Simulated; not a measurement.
## Run report: Rh, geometry relaxation

Rh (P6₃/mmc, 2 atoms in the cell), computed with DFT r2SCAN, scalar-relativistic, plane waves, PAW, no spin polarisation.

The structure derives from a Materials Project entry. It belongs to a series of runs on one base structure; here: volume × 1.03, shape and atoms relaxed. Figures and captions count atoms from 1; the log counts them from 0 in places.

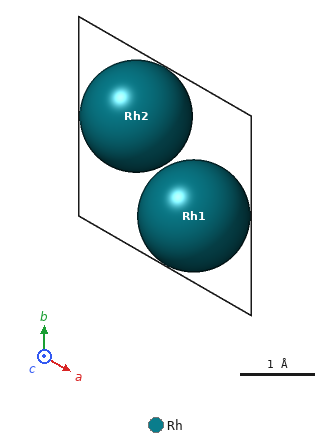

**Figure 1.** The starting structure (spheres-only view of the cell of the calculation, along the c axis; atoms are numbered from 1 in the order of the input).

The input
```yaml
crystal:
  lattice:
    - [2.7304136689, 0.0, 0.0]
    - [-1.3652068345, 2.3646076001, 0.0]
    - [0.0, 0.0, 4.3916756384]
  atoms:
    - { symbol: Rh, position: [0.6666666667, 0.3333333333, 0.75] }
    - { symbol: Rh, position: [0.3333333333, 0.6666666667, 0.25] }
basis:
  ecutwfc: 500
kpoints:
  mp_grid: { grid: [18, 18, 10] }
hamiltonian:
  xc: r2scan
scf:
  occupations: { method: gaussian, width: 0.1 }
output:
  forces: true
  stress: true
  eigenvalues: true
  write_density: true
  write_potential: true
  elf: true
  volumetric_format: npy
relax:
  adjacent_minimum: "off"
  f_tol: 0.01
  max_steps: 30
  cell: { stress_tol: 0.1, fix: [volume] }
```

Launched with:
```bash
dft run input.yaml --threads 1 --pin off --max-ram 2560MiB --backend cpu --events-out ev --progress --plain --runs-dir out
```

The program's output
```
Engine: dft, x86_64-unknown-linux-gnu
Pseudopotentials: kind: paw
Pseudopotential: Rh, paw, valence charge 17, recommended cutoff 500 eV (meta_gga), Rh.paw
Functional definition: r2SCAN
  parameter k0 = 0.174
  parameter k1 = 0.065
  parameter a1 = 4.9479
  exchange = r2scan_x(k0 = k0, k1 = k1, a1 = a1)
  correlation = r2scan_c
Crystal: 2 atoms, lattice volume = 28.354 Å³
Basis set: ecut = 500 eV, 701 PW (Γ), exchange–correlation on 80×80×144 points (64 copies of the dense FFT grid, shifted against one another)
Bands: 21, of which v1, the nominal top of the filled ones, is band 17 counted from 1 (16 counted from 0)
Symmetry: 24 space group operations
Space group: P63/mmc (ITA 194), of the structure as read, at distance tolerance 3.0e-5 Å
k-points: 222 of 3240
Non-local potential: Rh, projectors of the file, l = 0: 3, l = 1: 2, l = 2: 2, l = 3: 1
PAW form: soft (Blöchl's): semilocal exchange-correlation on the pseudo side does not see the compensation charge
PAW frozen core: Rh, regenerated for the run's functional (the file was generated under x = pbe(κ = 0.804, μ = 0.2195149727645171), c = pbe(β = 0.06672455060314922))
PAW one-centre angular grid: Rh, 590 points (default); XC on 160 Gauss nodes
Initial density: superposition of atomic densities (neutral atoms: chi_scale 0, normalization atom), corrected by the library's trained network
Initial wavefunctions: pseudopotential atomic-orbital guess
Functional: x = r2scan, c = r2scan; τ floored in thin density (d = 2e-4 eV/Å³)
SCF iter   1: F=—  HF=-12830.419353 eV  |F-HF|=—  |Δ(HF+E_count)|=         —  Δρ=1.12e-2  dr2=8.36e-3  dr2_τ=1.14e-2  ethr=1.77e-3  ⟨swp⟩=5.0  Hψ=18987  notcnv=0
preconditioner: auto → none  [metal: Δε(μ)=0.002 eV  Ē_g=7.664 eV  σ=0.100 eV  W_gap=0.01  n_scr=8 (ndim 8)  ℏωp=29.6 eV  f_vac=0.000  D(μ)=3.29/eV (n_scr^D=36)  sad-step TF]
SCF iter   2: F=—  HF=-12830.439734 eV  |F-HF|=—  |Δ(HF+E_count)|=   2.04e-2  Δρ=6.62e-3  dr2=3.76e-3  dr2_τ=4.58e-4  ethr=2.46e-5  ⟨swp⟩=2.0  Hψ=8931  notcnv=0  defer=1
SCF iter   3: F=—  HF=-12830.442073 eV  |F-HF|=—  |Δ(HF+E_count)|=   2.34e-3  Δρ=2.10e-3  dr2=1.12e-3  dr2_τ=1.35e-4  ethr=1.11e-5  ⟨swp⟩=2.0  Hψ=6721  notcnv=0  defer=1
SCF iter   4: F=—  HF=-12830.441828 eV  |F-HF|=—  |Δ(HF+E_count)|=   2.45e-4  Δρ=3.99e-4  dr2=1.18e-5  dr2_τ=1.29e-5  ethr=3.30e-6  ⟨swp⟩=2.9  Hψ=8438  notcnv=0  defer=1
SCF iter   5: F=—  HF=-12830.441861 eV  |F-HF|=—  |Δ(HF+E_count)|=   3.29e-5  Δρ=1.65e-4  dr2=2.20e-6  dr2_τ=5.18e-7  ethr=3.46e-8  ⟨swp⟩=2.1  Hψ=7249  notcnv=0  defer=1
SCF iter   6: F=—  HF=-12830.441876 eV  |F-HF|=—  |Δ(HF+E_count)|=   1.57e-5  Δρ=3.75e-5  dr2=1.66e-7  dr2_τ=2.62e-8  ethr=6.46e-9  ⟨swp⟩=2.0  Hψ=8078  notcnv=0  defer=1
SCF iter   7: F=-12830.441877 eV  HF=-12830.441877 eV  |F-HF|=7.01e-8  |Δ(HF+E_count)|=   1.41e-7  Δρ=1.30e-5  dr2=3.88e-8  dr2_τ=1.60e-9  ethr=2.94e-10  ⟨swp⟩=9.2  Hψ=31477  notcnv=0
SCF 1 converged in 7 iterations: F = -12830.441877 eV  dr2 = 3.88e-8
  greatest PAW one-centre occupation: 1.000 electrons in one spin orbital (limit 2), on the Rh atom at site 1 (counted from 0), in its partial waves of l = 0
relax step   1: F+E_penalty+E_count = -12830.44187659 eV  Δ(F+E_penalty+E_count) = +0.000e0 eV  max|allowed force component| = 3.007e-17 eV/Å  Δτ_max = 0.0000 Å  P = -7.677 GPa  Ω = 28.354 Å³  fix = [volume]  reactions: volume -7.677 GPa  (7 SCF iters, dr2 threshold 1.00e-7 eV, accepted)
Initial density: handed on by an earlier stage of this run
Initial wavefunctions: those handed on with the density
iter 1 solved again at ethr=1.65e-8 eV; its pass at ethr=3.10e-3 eV (dr2=5.63e-6 eV) is discarded
SCF iter   1: F=—  HF=-12830.441848 eV  |F-HF|=—  |Δ(HF+E_count)|=         —  Δρ=2.49e-4  dr2=3.23e-6  dr2_τ=5.13e-5  ethr=1.65e-8  ⟨swp⟩=3.5  Hψ=24982  notcnv=0
preconditioner: auto → none  [metal: Δε(μ)=0.002 eV  Ē_g=7.661 eV  σ=0.100 eV  W_gap=0.01  n_scr=8 (ndim 8)  ℏωp=29.6 eV  f_vac=0.000  D(μ)=3.28/eV (n_scr^D=36)]
SCF iter   2: F=—  HF=-12830.441892 eV  |F-HF|=—  |Δ(HF+E_count)|=   4.47e-5  Δρ=8.90e-5  dr2=5.50e-7  dr2_τ=9.29e-8  ethr=9.50e-9  ⟨swp⟩=2.0  Hψ=8506  notcnv=0
SCF iter   3: F=-12830.441893 eV  HF=-12830.441893 eV  |F-HF|=8.81e-9  |Δ(HF+E_count)|=   5.64e-8  Δρ=2.63e-5  dr2=4.06e-8  dr2_τ=1.77e-8  ethr=2.06e-10  ⟨swp⟩=6.0  Hψ=31409  notcnv=0
SCF 2 converged in 3 iterations: F = -12830.441893 eV  dr2 = 4.06e-8
relax step   2: F+E_penalty+E_count = -12830.44189252 eV  Δ(F+E_penalty+E_count) = -1.594e-5 eV  max|allowed force component| = 3.238e-17 eV/Å  Δτ_max = 0.0000 Å  P = -7.671 GPa  Ω = 28.354 Å³  energy of the carried Pulay correction = +2.744e-7 eV  fix = [volume]  reactions: volume -7.671 GPa  (3 SCF iters, dr2 threshold 6.99e-8 eV, accepted)
Initial wavefunctions: pseudopotential atomic-orbital guess (no wavefunctions were taken with the density)
iter 1 solved again at ethr=2.86e-8 eV; its pass at ethr=3.10e-3 eV (dr2=9.71e-6 eV) is discarded
SCF iter   1: F=—  HF=-12830.441892 eV  |F-HF|=—  |Δ(HF+E_count)|=         —  Δρ=2.56e-5  dr2=3.85e-8  dr2_τ=1.49e-8  ethr=2.86e-8  ⟨swp⟩=3.5  Hψ=33031  notcnv=0
preconditioner: auto → none  [metal: Δε(μ)=0.003 eV  Ē_g=7.661 eV  σ=0.100 eV  W_gap=0.01  n_scr=8 (ndim 8)  ℏωp=29.6 eV  f_vac=0.000  D(μ)=3.28/eV (n_scr^D=36)]
SCF iter   2: F=—  HF=-12830.441892 eV  |F-HF|=—  |Δ(HF+E_count)|=   2.92e-7  Δρ=1.22e-5  dr2=6.46e-9  dr2_τ=1.43e-9  ethr=1.13e-10  ⟨swp⟩=2.2  Hψ=7421  notcnv=0
SCF iter   3: F=—  HF=-12830.441892 eV  |F-HF|=—  |Δ(HF+E_count)|=   9.00e-9  Δρ=3.90e-6  dr2=8.64e-10  dr2_τ=1.46e-10  ethr=1.90e-11  ⟨swp⟩=2.0  Hψ=6638  notcnv=0
SCF iter   4: F=—  HF=-12830.441892 eV  |F-HF|=—  |Δ(HF+E_count)|=   1.47e-9  Δρ=9.26e-7  dr2=2.15e-10  dr2_τ=2.45e-11  ethr=2.54e-12  ⟨swp⟩=2.3  Hψ=7958  notcnv=0
SCF iter   5: F=-12830.441892 eV  HF=-12830.441892 eV  |F-HF|=1.82e-12  |Δ(HF+E_count)|=  1.46e-11  Δρ=1.83e-7  dr2=4.20e-12  dr2_τ=4.12e-13  ethr=1.00e-12  ⟨swp⟩=6.0  Hψ=22258  notcnv=0
SCF 3 converged in 5 iterations: F = -12830.441892 eV  dr2 = 4.20e-12
relax step   3: F+E_penalty+E_count = -12830.44189177 eV  Δ(F+E_penalty+E_count) = +7.570e-7 eV  max|allowed force component| = 1.503e-17 eV/Å  Δτ_max = 0.0000 Å  P = -7.671 GPa  Ω = 28.354 Å³  fix = [volume]  reactions: volume -7.671 GPa  stress off target by 2.80e-3 GPa on what of the cell is left free  SCF on the basis re-selected at this cell (its energy is not comparable with the rows above)  (5 SCF iters)
```

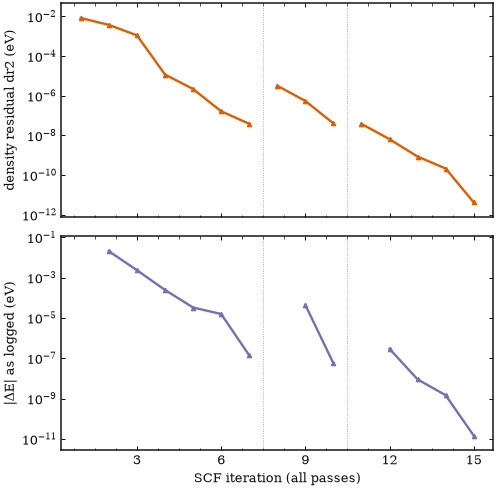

**Figure 2.** Convergence of the self-consistent field: density residual dr2 and size of the energy change against the SCF iteration. The dotted lines part the SCF passes of the relaxation: geometry steps, rejected trials and re-solves on a re-selected basis. The passes take 7, 3 and 5 iterations.

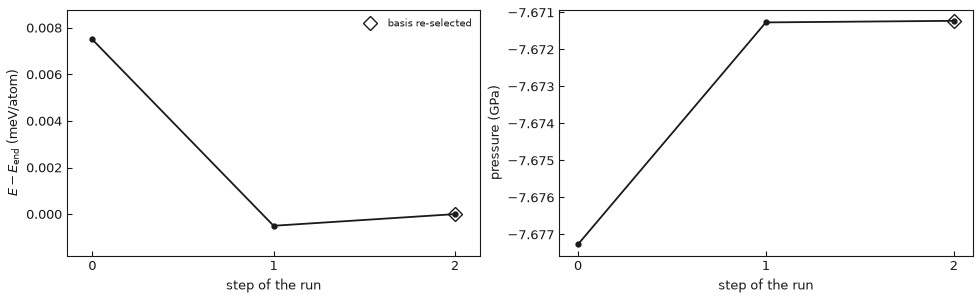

**Figure 3.** Progress of the relaxation, step by step (the first geometry is step 0 here and step 1 in the log). After 1 geometry step the energy has fallen by next to nothing (0.0 meV per atom). All forces vanish by symmetry, so only the cell relaxes. The pressure goes from −7.68 to −7.67 GPa. The atoms keep their places relative to the cell (all moves are under 0.005 Å). The space group stays P6_3/mmc (No. 194). A last SCF at the same geometry on a re-selected plane-wave basis shifts the energy by +0.0 meV per atom. (Atoms are counted from 1 in the order of the input.)

```
basis re-selected at this cell: Δ(F+E_penalty+E_count) = +7.570e-7 eV, ΔP = +0.000 GPa vs the last step (what re-selecting the basis moved, of the pressure what is left beyond the Pulay correction that the steps carried, after the strain that the cell walked since its last selection, with what the two solves' SCF thresholds leave and, on support functions, any second-order correction that the steps lacked; it is no measure of the basis error at this ecutwfc). This SCF's stress stands 2.80e-3 GPa from its target on what of the cell is left free (relax.cell.stress_tol is 1.00e-1 GPa) and its largest allowed force component is 1.50e-17 eV/Å (relax.f_tol is 1.00e-2 eV/Å): within both
SCF converged after 5 iterations
Free energy (F): -12830.441892 eV
Harris-Foulkes:  -12830.441892 eV  (|F-HF|=1.82e-12)
Internal energy: -12830.425469 eV  (E = F + TS)
E sigma→0 (E₀):  -12830.433680 eV
Entropy (-TS):   -0.016423 eV (-8.211 meV/atom)
Fermi energy:    21.444953 eV
--- Per-component energies (eV) ---
  E_band       = -229.895715
  E_kinetic    = 1144.433695
  E_local      = -3204.934212  (includes V_loc(G=0)·N_el)
  E_nonlocal   = 710.969906
  E_hartree    = 1126.818795
  E_xc         = -432.740602
  E_vxc        = -626.985104  (∫ρ·V_xc dr)
  E_paw        = -7208.419869  (= ΣΔE_a)
  E_vpaw       = -549.474548  (= ΣTr[D̂ρ^β])
  E_aug_tail   = 0.001330  (compensation charges beyond the density's cutoff)
  E_vtau       = 42.455625  (kinetic-family band-sum trace: ∫τ·v_τ [+ j·A + Jᵃ·Aᵃ] dr)
  E_ewald      = -4965.814593
  E_core_change = -0.739919  (= ΣΔE_core)
  E_smearing   = -0.016423  (= −TS)
  E_closure    = -0.000000  (closes the sum)
  Σ components = -12830.441892   (vs F -12830.441892, Δ=0.00e0)
--- Forces (eV/Å), atoms counted from 1 ---
  atom   1  Rh     0.00000000    -0.00000000     0.00000000
  atom   2  Rh    -0.00000000     0.00000000    -0.00000000
  max |Σ_I F_I| component: 4.63e-18 eV/Å
--- Stress (GPa, compression-positive) ---
       -7.672626      -0.000000      -0.000000
        0.000000      -7.672626       0.000000
       -0.000000       0.000000      -7.668429
  P = ⅓ Tr σ = -7.6712 GPa (-76.712 kbar)
--- Band table (eV; the first three rows and the last of 222) ---
  k-point 0: bands = ["-59.6892", "-59.5737", "-27.1056", "-26.4694", "-26.4694", "-26.3782", "-26.3627", "-26.3627", "13.4142", "15.2772", "18.4123", "18.4363", "18.4363", "18.9570", "18.9570", "19.4825", "19.4825", "21.5610", "21.5610", "22.4275", "30.3137"]
  k-point 1: bands = ["-59.6864", "-59.5765", "-27.0883", "-26.4668", "-26.4668", "-26.3965", "-26.3653", "-26.3653", "13.5195", "15.3068", "18.3706", "18.3839", "18.3839", "18.9077", "18.9077", "19.6036", "19.6036", "21.5569", "21.5569", "22.0142", "30.8554"]
  k-point 2: bands = ["-59.6783", "-59.5848", "-27.0381", "-26.4593", "-26.4593", "-26.4498", "-26.3730", "-26.3730", "13.8247", "15.3843", "18.2605", "18.2896", "18.2896", "18.7774", "18.7774", "19.8969", "19.8969", "21.0421", "21.5276", "21.5276", "32.2107"]
  k-point 221: bands = ["-59.5564", "-59.5564", "-26.9359", "-26.9359", "-26.7682", "-26.7682", "-26.4998", "-26.4998", "16.6215", "16.6215", "17.2074", "17.2074", "18.3317", "18.3317", "19.6055", "19.6055", "21.6253", "21.6253", "29.1159", "29.1159", "31.2333"]
--- Relaxed structure (2 steps of the walk, 2 accepted, 1 SCFs on fresh bases) ---
  F+E_penalty+E_count = -12830.44189177 eV   max|allowed force component| = 1.503e-17 eV/Å   (the final SCF, on the basis selected at the relaxed cell)
  cell:  # Å, volume = 28.3542 Å³
    - [2.731390111220545, 2.8877813469001745e-11, 3.038731520054416e-46]
    - [-1.3656950556352814, 2.365453223948156, 2.4891002440474667e-35]
    - [0.0, 4.6228900316929774e-35, 4.388536246880835]
  atoms:
    - { symbol: Rh, position: [0.6666666666666665, 0.3333333333333333, 0.75] }
    - { symbol: Rh, position: [0.33333333333333326, 0.6666666666666666, 0.25] }
```

Trajectory as extended XYZ (Å, eV, eV/Å), 3 frames, from step=1 to step=3
```
2
Lattice="2.7304 0.0000 0.0000 -1.3652 2.3646 0.0000 0.0000 0.0000 4.3917" Properties=species:S:1:pos:R:3:forces:R:3 step=1 energy=-12830.44188 pressure_GPa=-7.68
Rh    1.3652    0.7882    3.2938    0.0000   0.0000   0.0000
Rh    0.0000    1.5764    1.0979    0.0000   0.0000   0.0000
2
Lattice="2.7314 0.0000 0.0000 -1.3657 2.3655 0.0000 0.0000 0.0000 4.3885" Properties=species:S:1:pos:R:3:forces:R:3 step=2 energy=-12830.44189 pressure_GPa=-7.67
Rh    1.3657    0.7885    3.2914    0.0000   0.0000   0.0000
Rh    0.0000    1.5770    1.0971    0.0000   0.0000   0.0000
2
Lattice="2.7314 0.0000 0.0000 -1.3657 2.3655 0.0000 0.0000 0.0000 4.3885" Properties=species:S:1:pos:R:3:forces:R:3 step=3 energy=-12830.44189 pressure_GPa=-7.67
Rh    1.3657    0.7885    3.2914    0.0000   0.0000   0.0000
Rh    0.0000    1.5770    1.0971    0.0000   0.0000   0.0000
```

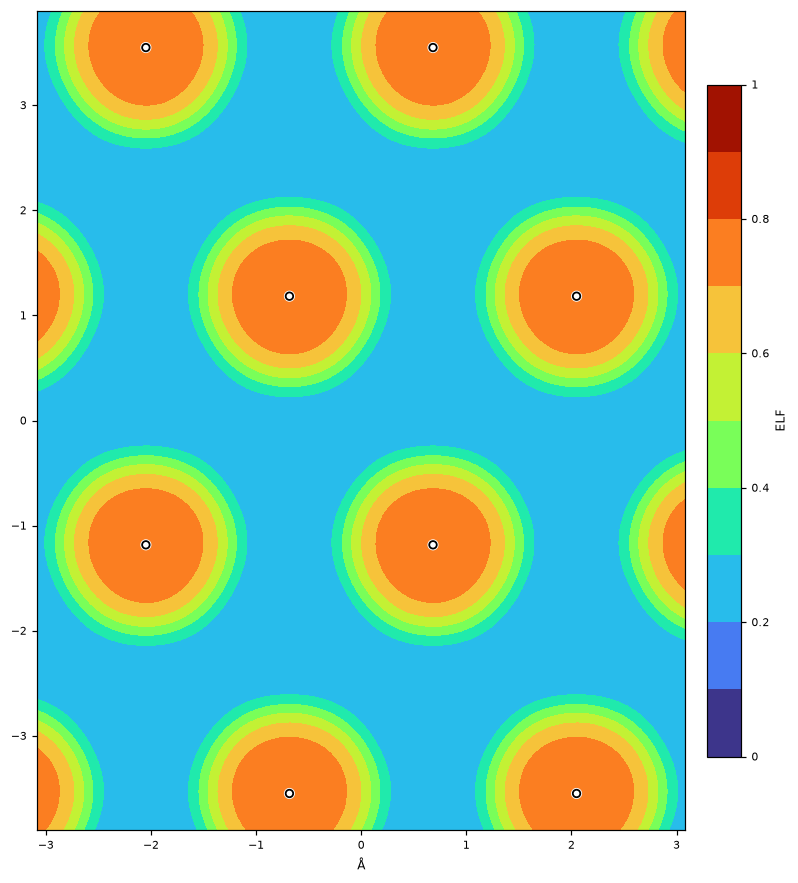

**Figure 4.** Electron localisation function on the (001) plane of the conventional cell. Circles mark the nuclei in the plane (Rh). The section cuts through Rh sites. Rh–Rh (2.73 Å): the ELF is about 0.25 at the midpoint (no shared electron pair). The strong features right at Rh lie inside the PAW spheres (semicore, d or f shells) and say nothing about bonding. The plotted fields are those of the smooth pseudo-waves, so they aren't physical inside the PAW spheres.

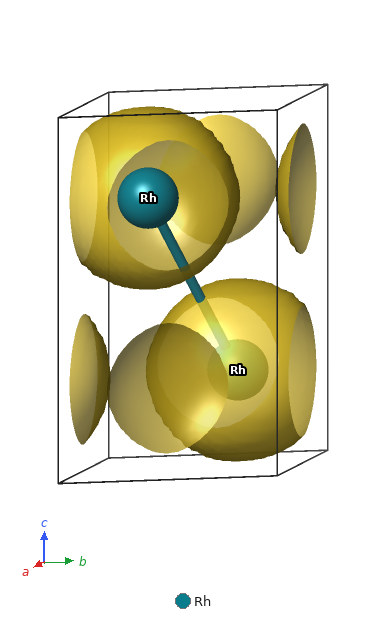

**Figure 5.** Isosurface of the valence electron density at 0.5 e/Å³ (yellow), seen slightly off an axis. Sticks mark near contacts. The outline is the cell set on symmetry axes. At this value the density breaks into separate islands; it holds about 85 % of the electrons treated as valence (semicore included). It is pinched off along the Rh–Rh (2.70 Å) contacts. On the grid the lowest density along these lines, outside the cores, is 0.36 e/Å³ (Rh–Rh, 2.70 Å).

Results in brief

| quantity | value |
| --- | --- |
| outcome | converged |
| space group (tolerance 0.01 Å) | P6₃/mmc (194) |
| electrons treated | 34 |
| free energy | −12830.4419 eV |
| Fermi energy | 21.445 eV |
| gap on the k-point mesh | none (metallic) |
| pressure | −7.67 GPa |
| final volume | 28.35 Å³ |
| largest force (length of the vector) at the end | under 0.001 eV/Å |
| final cell | a = 2.731 Å, b = 2.731 Å, c = 4.389 Å, α = 90.00°, β = 90.00°, γ = 120.00° |
| hardware | 1 thread of Intel Xeon @ 2.90GHz (Ice Lake), 32 GiB of memory available, shared host |
| wall time | 41 s |
| peak memory | 0.55 GiB |

Remarks

The cell is under a tension of 7.7 GPa at this level, so it is not at its volume of zero pressure.
